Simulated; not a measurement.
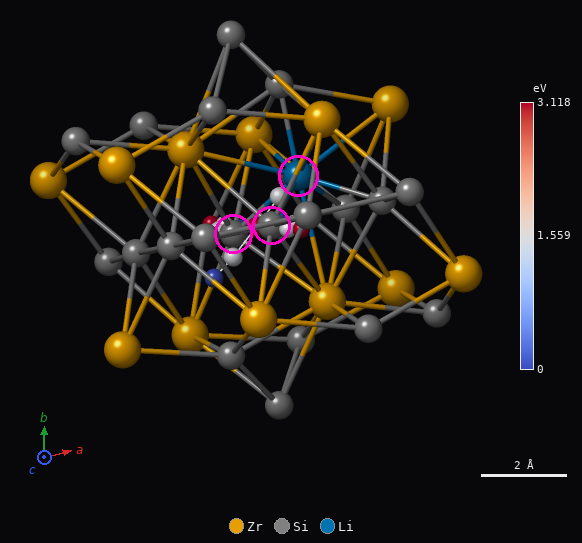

A search for the minimum-energy path of a defect cell of composition LiZr8Si16 (25 atoms in the cell) by the nudged elastic band. Images are numbered from 0 (start) to 4 (end). The start is drawn whole; smaller spheres mark the moving atoms (Si, Li) in the later images, joined by lines and coloured by the energy of the image relative to the start. Style: ball-and-stick. Shown: the atoms within 5.2 Å of the middle of the path, along the c axis. The atoms that move most are ringed. Bonds to atoms that aren't drawn are left out.

Computed with DFT PBE, scalar-relativistic, plane waves, PAW. Set-up: plane-wave cutoff 420 eV; k-point mesh 4 × 3 × 4; Gaussian smearing 0.1 eV; 3 movable images; climbing image.

> What moves, how far, and at what cost in energy?

The Li atom travels furthest, 3.24 Å from end to end, roughly along [−1 −1 1], on a straight line. At the highest image its nearest neighbour (Si) is 2.06 Å away, against 2.20 Å at the start, and the surrounding atoms stand up to 0.76 Å off the mean of their end positions. The barrier is about 3.12 eV in both directions, with image 2 at the top; the ends have the same energy. The band converged in 15 iterations, with a climbing image at the top.

Limits of the set-up: the periodic images lie only 7.4 Å apart, so the values are limited by the cell's size.

Run time: the PBE path search behind this (25 atoms in its input) took 24 min of wall time on 4 threads of Intel Xeon at 2.7 GHz, with a peak memory of 3.9 GiB. The command was `dft run input.yaml --threads 4 --pin off --max-ram 10240MiB --backend cpu --events-out ev --progress --plain --runs-dir out`. The host was shared, so the time is rough. The program was a development build.
